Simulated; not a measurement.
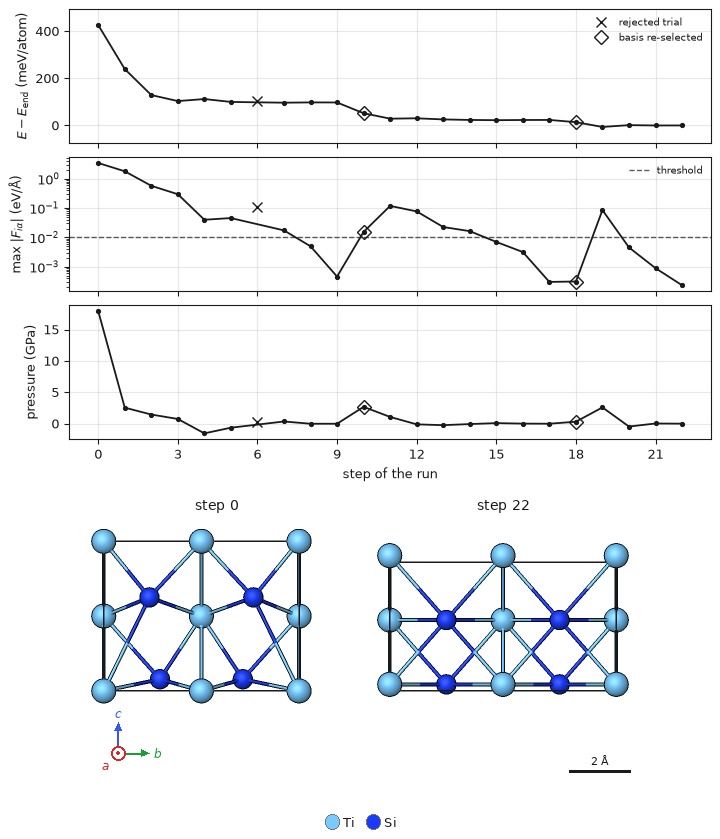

First and last geometry of a relaxation of solid TiSi (set up in Pmm2), with the history of the run. A ball-and-stick model of the cell of the calculation, seen along the a axis.

Case: relaxed ecut: 300 eV.

The calculation used an electronic-structure code, DFT PBE, scalar-relativistic, plane waves, PAW. Settings: plane-wave cutoff 300 eV; k-point mesh 10 × 6 × 8; occupations gaussian; smearing width 0.1 eV; no spin polarisation; cell and atoms relaxed; force threshold 0.01 eV/Å; at most 60 steps.

Q: Did the run converge, and what did it change?

A: The run was cut off at its time limit before the relaxation converged, so the last structure is only a point on the way. The largest moves relative to the cell, 0.34 Å, are those of Si atoms. Largest moves by element: Si 0.34 Å, Ti 0.22 Å. Cell: a 3.618 → 3.647 Å (+0.8 %), b 6.492 → 7.528 Å (+16.0 %), c 4.973 → 4.278 Å (−14.0 %). Volume +0.6 %. Near-neighbour distances that change, for instance: Si–Si 2.753 → 3.764 Å, Si–Si 3.038 → 3.764 Å, Si–Ti 3.556 → 2.849 Å, Si–Ti 3.460 → 2.849 Å. Bond angles that change, for instance: Ti–Si–Ti 151.1° → 180.0°, Ti–Si–Ti 78.7° → 61.7°, Ti–Si–Ti 73.8° → 61.7°. The space group (tolerance 0.01 Å) goes from Pmm2 (No. 25) to Cmmm (No. 65). After 19 accepted moves (22 points after the start) the energy has fallen by 426 meV per atom. Largest force component: 3.5 eV/Å at the start, 0.00023 eV/Å at the end. The pressure goes from 17.94 to 0.00 GPa. The line search rejected the trial step at point 6 of the run, counted from 0. The SCF was repeated twice at an unchanged geometry on a basis and grid sized afresh for the cell, which shifted the energy by 45.7 meV per atom at most. Cost: 7.5 min on 2 threads of Intel(R) Xeon(R) Processor @ 2.70GHz, on a shared host, peak memory 0.59 GiB.

```tsv
step	E − E(0), meV/atom	largest force component, eV/Å	pressure, GPa	volume, Å³/atom	note
0	0.00	3.4573	17.94	14.601	
1	-186.68	1.7989	2.55	15.247	
2	-297.03	0.5758	1.45	14.861	
3	-322.56	0.2971	0.75	14.682	
4	-313.88	0.0400	-1.54	14.997	
5	-326.16	0.0457	-0.64	14.918	
6	-320.85	0.1060	0.19	14.926	rejected
7	-329.40	0.0174	0.35	14.861	
8	-328.19	0.0050	-0.01	14.889	
9	-328.45	0.0005	-0.01	14.883	
10	-374.12	0.0155	2.68	14.883	same geometry, new basis
11	-397.21	0.1189	1.07	14.810	
12	-395.63	0.0771	-0.11	14.895	
13	-400.38	0.0226	-0.24	14.842	
14	-402.58	0.0164	-0.06	14.799	
15	-403.59	0.0070	0.09	14.776	
16	-402.83	0.0032	0.01	14.795	
17	-402.53	0.0003	-0.01	14.801	
18	-412.03	0.0003	0.31	14.801	same geometry, new basis
19	-432.30	0.0856	2.59	14.478	
20	-424.62	0.0045	-0.46	14.711	
21	-426.08	0.0009	0.03	14.679	
22	-425.93	0.0002	0.00	14.683
```

Limits of the set-up: the cutoff lies below the recommended one.
